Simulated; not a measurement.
BeGa15As16 (cell charge −1, with a compensating background) (cell with a defect)

```
Be Ga As
1.0
    -5.60338    5.60338   -5.60338
     5.60338   -5.60338   -5.60338
    -5.60338   -5.60338    5.60338
Be Ga As
1 15 16
Cartesian
  -2.7949 -8.4095 -0.0006
  2.8337 -5.5732 -2.8373
  -2.7947 -2.8064 -5.6039
  -5.5617 -5.6429 0.0245
  -2.7698 -5.6428 -2.7677
  0.0416 -2.7803 -2.8372
  -0.0283 -5.6429 -0.0265
  -8.3982 -2.8065 -0.0005
  -5.6317 -2.8315 -2.8377
  -2.8206 0.0303 -2.7677
  -2.7947 -2.8067 -0.0004
  -0.0285 -11.1761 0.0249
  -2.8209 -5.6427 2.7662
  0.0421 -2.8319 -8.3705
  0.0415 -5.5730 -5.6298
  -0.0282 -8.3837 -2.7674
  1.5034 -4.1117 -6.9091
  1.3981 -7.0054 -4.1941
  -4.1994 -4.2163 4.1926
  -1.3907 -1.3961 -7.0145
  -4.2054 -6.9994 -4.2000
  -1.3905 -4.2165 -4.1936
  -1.4899 -7.1042 -1.3060
  1.3982 -4.2164 -1.4050
  -1.4901 -9.7148 1.3047
  -4.1992 -1.3960 -4.1941
  -4.2054 -4.2104 -1.4112
  -1.3849 -1.4019 -1.4109
  -4.1003 -7.1042 1.3045
  -6.9877 1.3927 -4.1935
  -6.9883 -1.3959 -1.4051
  -6.9878 -4.2165 1.4036
```

Level of theory: DFT LDA, scalar-relativistic, plane waves, PAW.

**Predict the valence pseudo-density and electron localisation function between the atoms.**

Be–As (2.26 Å): the density is about 0.52 e/Å³ at the midpoint; the ELF peaks at about 0.90 between the atoms, as expected for a covalent bond.
Ga–As (2.44 Å): ρ at the midpoint is about 0.5 e/Å³, with its minimum of 0.44 e/Å³ about 1.1 Å from Ga; the ELF peaks at about 0.80 between the atoms (a shared electron pair).

**Does the calculation make it a metal, or give it a gap?**

It is gapped, with a Kohn–Sham gap of 0.57 eV on the k-point mesh, an upper bound to the gap of this method.

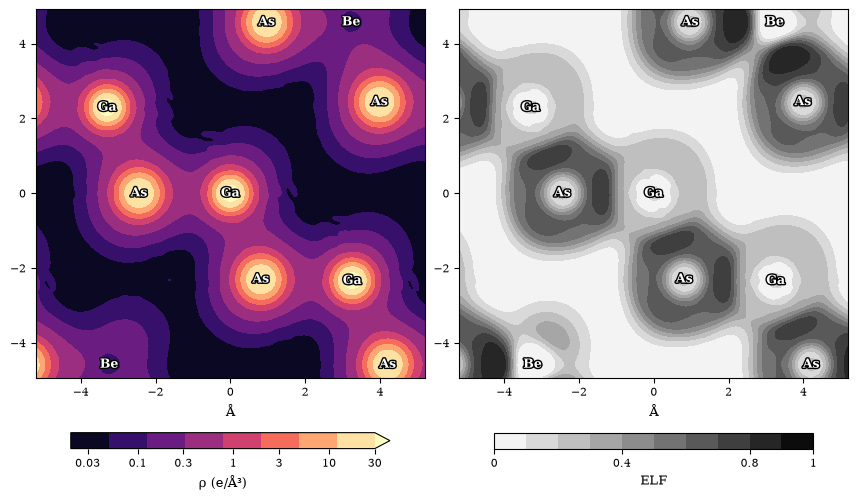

Computed valence pseudo-density and electron localisation function on the (100) plane of the calculation cell, in this order. 

In a PAW calculation such maps are meaningful between the atoms, not at the nuclei.

The LDA relaxation behind this (32 atoms in its input) took 5.6 min on 4 threads of Intel Xeon at 2.7 GHz, with a peak memory of 4.5 GiB. Command: `dft run input.yaml --threads 4 --pin off --max-ram 8192MiB --backend cpu --events-out ev --progress --plain --runs-dir out`. The host was shared with other jobs. The program was a development build.
